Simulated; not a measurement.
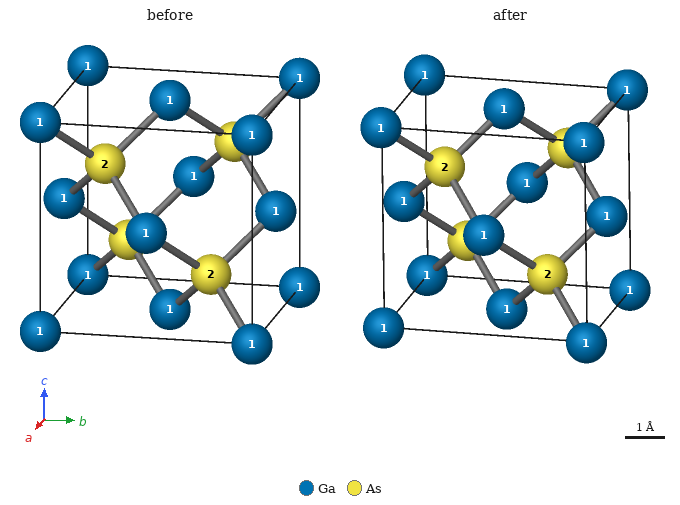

Left: a symmetric starting cell of GaAs. Right: the same structure after one change, at the same scale. Style: ball-and-stick. Shown: the conventional cell (4 times the calculation's cell), slightly off an axis. Lengths and directions refer to the drawn axes.

The calculation used an electronic-structure code, DFT PBE, scalar-relativistic, plane waves, PAW. Set-up: plane-wave cutoff 420 eV; k-point mesh 12 × 12 × 12; occupations gaussian; smearing width 0.05 eV; no spin polarisation.

What distinguishes the right structure from the left one?

The cell is strained by −6.0 % along [1 −1 −1] and −3.0 % across it (volume −11.5 %) and atoms are displaced by 0.03 Å relative to the cell: As2 0.03 Å along [−1 1 1], Ga1 0.03 Å along [1 −1 −1]. No relaxation follows. The starting cell wasn't computed here and needn't be at equilibrium, so the pressure needn't be due to the change alone.

What does the change do?

Among the bonded contacts that change: As–Ga 2.448 → 2.246 to 2.386 Å. The space group (tolerance 0.01 Å) goes from F-43m (No. 216) to R3m (No. 160). The pressure is 16.1 GPa (not all of it need come from the change, since the unchanged cell can be under pressure at this level too). The principal stresses (compression positive) are 25.5 GPa along [1 −1 −1] and 11.4 GPa across it. The largest forces, 1.4 eV/Å, act on Ga1 and As2; on Ga1 it points along [−1 1 1].

Time and hardware: the PBE single point behind this (2 atoms in its input) took 14 s on one thread (processor not recorded). Launch command: `dft run input.yaml --threads 1 --pin off --max-ram 1331MiB --backend cpu --events-out ev --progress --plain --runs-dir out`. The program was a development build.
